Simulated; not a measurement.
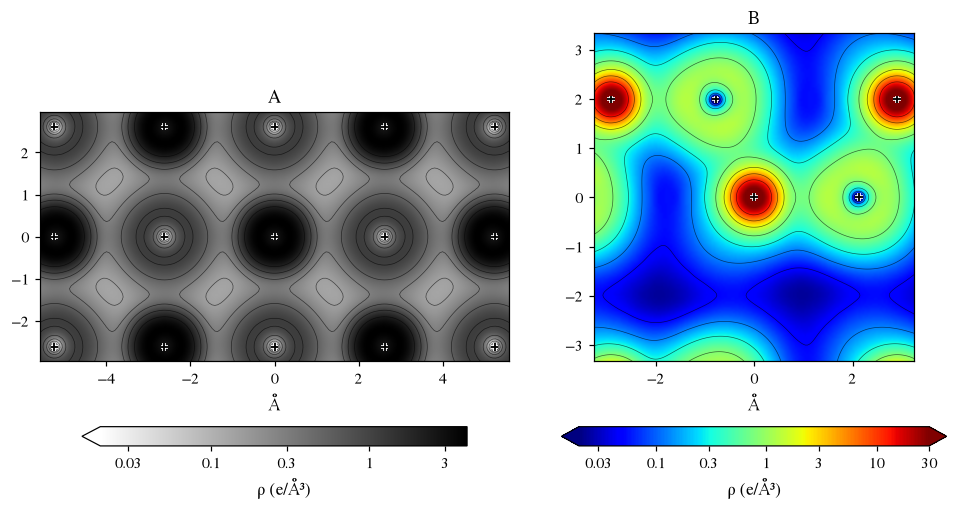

The valence electron density of 2 systems, each on a plane through atoms (crosses mark nuclei in the plane).

All numbers below come from an electronic-structure code, DFT PBE, scalar-relativistic, plane waves, PAW.

System 1: ZnS, the (110) plane of the conventional cell. Space group P6₃mc; a cell that goes back to a database of computed crystals (as listed there, or changed since), not necessarily the ambient phase; computed pressure about 40 GPa in this cell.

```
CELL_PARAMETERS angstrom
3.44558 0.00000 0.00000
-1.72279 2.98396 0.00000
0.00000 0.00000 5.81635
ATOMIC_POSITIONS crystal
Zn 0.33333 0.66667 0.00479
Zn 0.66667 0.33333 0.50479
S 0.33333 0.66667 0.37021
S 0.66667 0.33333 0.87021
```

System 2: ZrS, the (010) plane of the conventional cell. Space group Fm-3m.

```
Zr S
1.0
     5.22852    0.00000    0.00000
     0.00000    5.22852    0.00000
     0.00000    0.00000    5.22852
Zr S
4 4
Cartesian
  0.0000 0.0000 0.0000
  2.6143 2.6143 0.0000
  2.6143 0.0000 2.6143
  0.0000 2.6143 2.6143
  2.6143 0.0000 0.0000
  0.0000 2.6143 0.0000
  0.0000 0.0000 2.6143
  2.6143 2.6143 2.6143
```

Which map belongs to which system?

Answer. Panel A is system 2, ZrS: the plane holds Zr and S. Zr–S (2.61 Å): ρ at the midpoint is about 0.34 e/Å³. Panel B is system 1, ZnS: the plane holds Zn and S. Zn–S (2.13 Å): ρ at the midpoint is about 0.74 e/Å³.

Of two timed runs behind this (inputs of 2 to 4 atoms), the shorter took 16 s of wall time and the longer 37 s, on one thread of Arm Neoverse V1 or Intel Xeon 6975P-C (Granite Rapids). Of these: PBE cell relaxation, 16 s. Launch command: `dft run input.yaml --threads 1 --pin off --max-ram 2560MiB --backend cpu --events-out ev --progress --plain --runs-dir out`. The hosts were shared, and the program was a development build.
